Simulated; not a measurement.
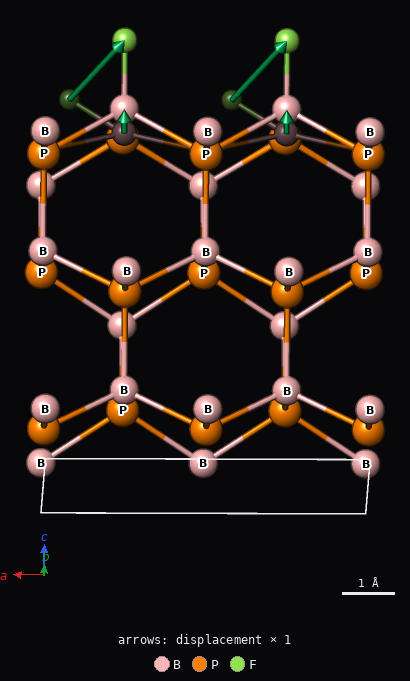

A constrained relaxation of a slab of composition B6P6F (cut from the P6_3mc phase). The starting structure is drawn faded, the final one solid; green arrows show the displacements, at their true length.

Style: ball-and-stick. Shown: the 2 × 1 repeat of the cell, outlined in the plane, without the vacuum, from a free direction.

Case: F put at a hollow B-B-P site. The slab is the (1 0 0) face of BP with F on it. 6 atoms are held fixed.

Computed with DFT PBEsol, scalar-relativistic, plane waves, PAW. Set-up: plane-wave cutoff 420 eV; k-point mesh 8 × 5 × 1; occupations gaussian; smearing width 0.05 eV; collinear spin; dipole correction; atoms relaxed in a fixed cell; force threshold 0.03 eV/Å; at most 70 steps.

> Atoms of which element are displaced furthest, and by how much?

Fluorine: up to 1.91 Å, against 0.50 Å for boron.

> What did the optimiser do to the structure, and how much energy did it gain?

After 13 geometry steps the energy has fallen by 6.434 eV per cell of the calculation. The largest force component left free by the constraints goes from 9.3 to 0.02 eV/Å. The largest move is that of the F atom, 1.91 Å at 61° to the normal (+c side). By element the largest moves are F 1.91 Å, B 0.50 Å, P 0.10 Å. The cell doesn't change. Some distances before and after: F–P 1.705 → 2.874 Å, F–P 1.993 → 2.788 Å, B–P 1.825 → 1.978 Å, B–P 1.889 → 1.986 Å. Bond angles that change, for instance: P–B–F 61.9° → 117.2°, P–B–F 163.6° → 111.0°, P–B–F 72.5° → 111.0°. The program noted that the starting moments weren't kept. The run may lie on a higher electronic state than the lowest, so the end point isn't shown to be the ground-state structure.

Limits of the set-up: the periodic images lie only 3.2 Å apart, so the values are limited by the cell's size.

Run time: the PBEsol relaxation behind this (13 atoms in its input) took 26 min (wall time) on one thread of Intel Xeon Platinum 8488C (Sapphire Rapids), with a peak memory of 0.98 GiB. Launch command: `dft run input.yaml --threads 1 --pin off --max-ram 2560MiB --backend cpu --events-out ev --progress --plain --runs-dir out`. The host was shared, and the program was a development build.
